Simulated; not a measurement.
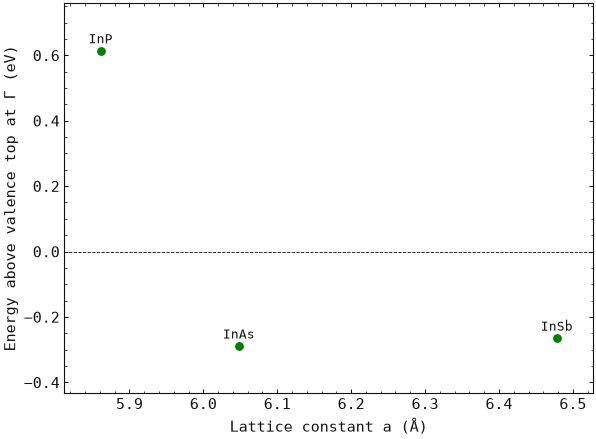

Lowest conduction level at Γ, counted from the valence-band top at Γ, for three zincblende crystals against the lattice constant, each in its database cell. A negative value at Γ means that the s-like level, then filled, lies under the p-like triplet: the bands are inverted and there is no gap. All by LAPW with PBEsol, without spin-orbit coupling, no moments; potentials: all-electron LAPW.

> How does the value at Γ change from P to Sb?

InP 0.61, InAs −0.29 and InSb −0.26 eV: it falls by 0.88 eV overall, and InAs and InSb lie too close to rank.

| compound | a (Å) | k mesh | Γ (eV) |
| --- | --- | --- | --- |
| InP | 5.861 | 8×8×8 | 0.61 |
| InAs | 6.048 | 10×10×10 | −0.29 |
| InSb | 6.478 | 10×10×10 | −0.26 |

Spin-orbit coupling is left out, which matters for Sb, In and As. LDA, GGA and most meta-GGA functionals understate gaps. Measured InAs has a positive gap at its own volume; this functional understates it. Measured InSb has a positive gap at its own volume; this functional understates it. The cells aren't all at rest for this functional, so they lie at different pressures.

Run times: 3 timed runs behind this (inputs of 2 atoms) took 24 to 45 s of wall time each, on one thread of various Arm Neoverse and Intel Xeon processors. Of these: PBEsol single point, 26 s. The hosts were shared, so the times are rough. The program was a development build.
